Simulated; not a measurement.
Cell and atoms:

```xyz
30
Lattice="5.5401 0.0000 0.0000 -2.7700 4.7978 0.0000 0.0000 0.0000 13.3053" Properties=species:S:1:pos:R:3 pbc="T T T"
La    0.0000    3.1986   12.1966
La    0.0000    3.1986    5.5439
Fe    0.0000    0.0000    0.0000
Fe    0.0000    3.1986    2.2176
O     0.3142    1.5993    1.1088
O     1.2279    4.2703    1.1088
O    -1.5421    3.7261    1.1088
O     2.4559    0.0000    3.3263
O     4.3121    2.1268    3.3263
O     1.5421    2.6710    3.3263
La    0.0000    0.0000    3.3263
La    0.0000    0.0000    9.9790
Fe    2.7700    1.5993    4.4351
Fe    0.0000    0.0000    6.6527
O     3.0842    3.1986    5.5439
O     1.2279    1.0717    5.5439
O     3.9980    0.5276    5.5439
O    -0.3142    1.5993    7.7614
O     1.5421    3.7261    7.7614
O    -1.2279    4.2703    7.7614
La    2.7700    1.5993    7.7614
La    2.7700    1.5993    1.1088
Fe    0.0000    3.1986    8.8702
Fe    2.7700    1.5993   11.0878
O     3.0842    0.0000    9.9790
O    -1.5421    2.6710    9.9790
O     1.2279    2.1268    9.9790
O     2.4559    3.1986   12.1966
O     1.5421    0.5276   12.1966
O     4.3121    1.0717   12.1966
```

Question: Describe what this structure looks like.

Answer: The formula is LaFeO3. The lattice is rhombohedral (trigonal R) and the space group R-3c (No. 167). In the cell are 6 La, 6 Fe, 18 O, which makes 6 formula units. By contacts within bonding range, the coordination numbers are La 12, Fe 6 and O 6.

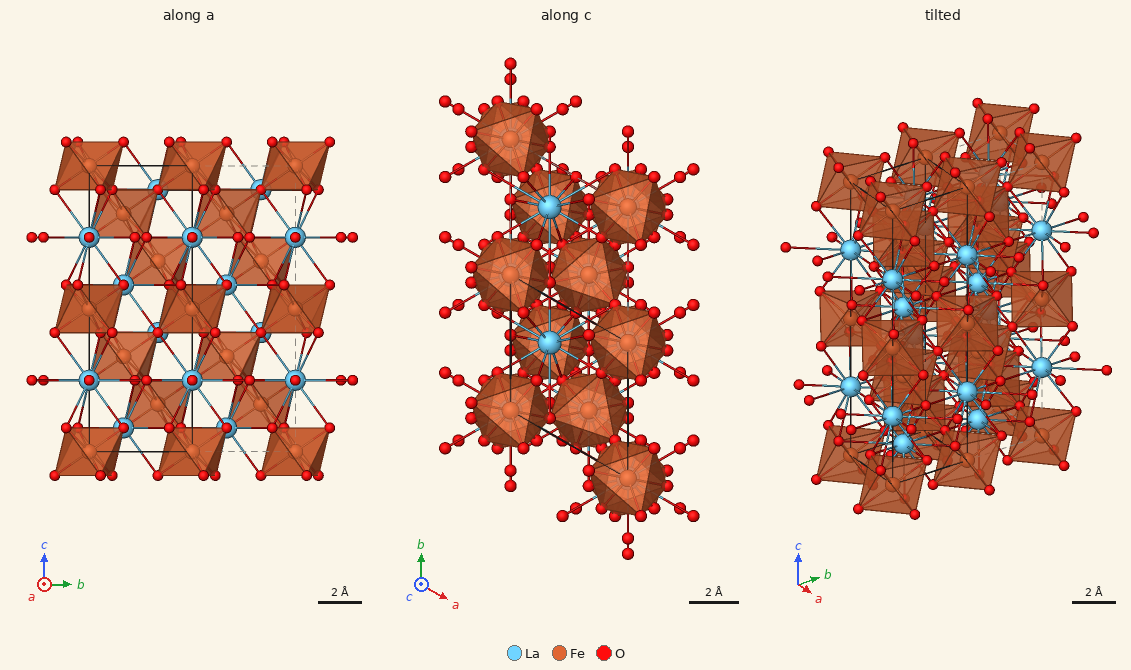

Shown here is a polyhedral view of the crystal, taken along the a axis, along the c axis and slightly off an axis. The picture spans 1×2×1 cells, one conventional unit cell being drawn with solid lines. Some neighbours outside the box are added.

The model was built from a measured structure from the Crystallography Open Database. It is drawn as it came out of a relaxation with DFT PBE, scalar-relativistic, plane waves, PAW.

Run time: the PBE cell relaxation behind this (10 atoms in its input) took 17 min (wall time) on one thread of Intel Xeon Platinum 8488C (Sapphire Rapids), with a peak memory of 1.8 GiB. Launch command: `dft run input.yaml --threads 1 --pin off --max-ram 2560MiB --backend cpu --events-out ev --progress --plain --runs-dir out`. The host was shared, so the time is rough. The program was a development build.
